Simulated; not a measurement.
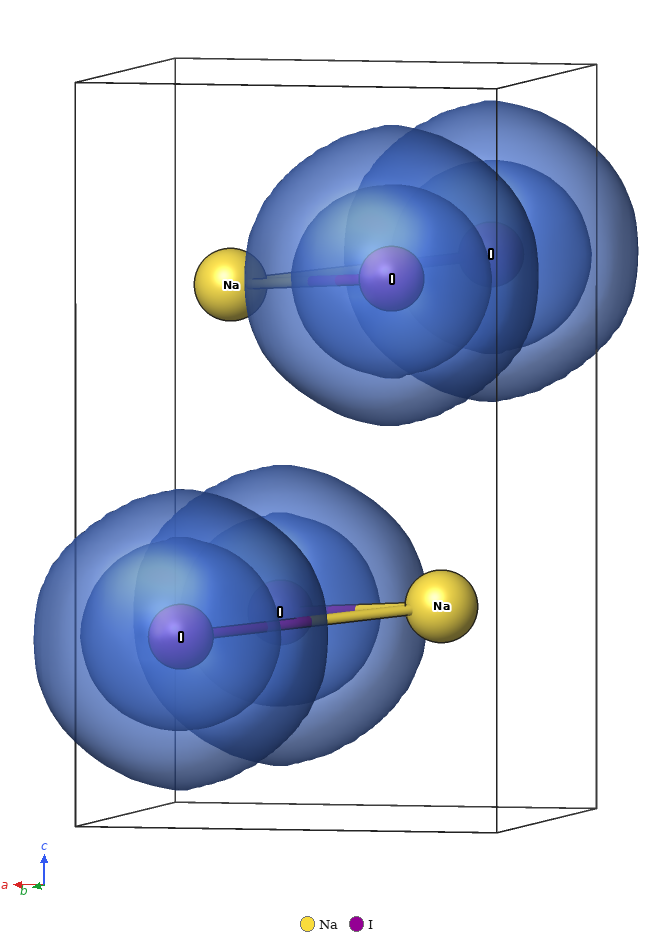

NaI. Isosurface of the ELF at 0.7 (blue), seen at an oblique angle. Core shells and regions of very low density are left out. Sticks mark near contacts.

Space group Pmma; a structure from a database of computed crystals, not necessarily the ambient phase; changed on purpose from its base cell (functional PBE, strained and moved within the space group).

All numbers below come from an electronic-structure code, DFT PBE, scalar-relativistic, plane waves, PAW.

In a PAW calculation such maps are meaningful between the atoms, not at the nuclei.

```
Na I
1.0
     4.72986    0.00000    0.00000
     0.00000    4.53647    0.00000
     0.00000    0.00000    8.12334
Na I
2 2
Direct
  0.25000 0.50000 0.28591
  0.75000 0.50000 0.71409
  0.25000 0.00000 0.74265
  0.75000 0.00000 0.25735
```

### Describe the localisation domains.

At this value the surface marks out two regions wrapped around I (the valence shell of each), counted in one cell of 4 atoms. Regions shared between cells count once. Along the contacts the grid gives the following. Na–I (3.29 Å): the ELF peaks at about 0.80 in the valence shell of I, 1.4 Å from its nucleus, and falls to about 0 next to Na (an ionic contact with no shared pair).

Cost: the PBE single point behind this (4 atoms in its input) took 39 s of wall time on one thread (processor not recorded). The command was `dft run input.yaml --threads 1 --pin off --max-ram 1331MiB --backend cpu --events-out ev --progress --plain --runs-dir out`. The program was a development build.
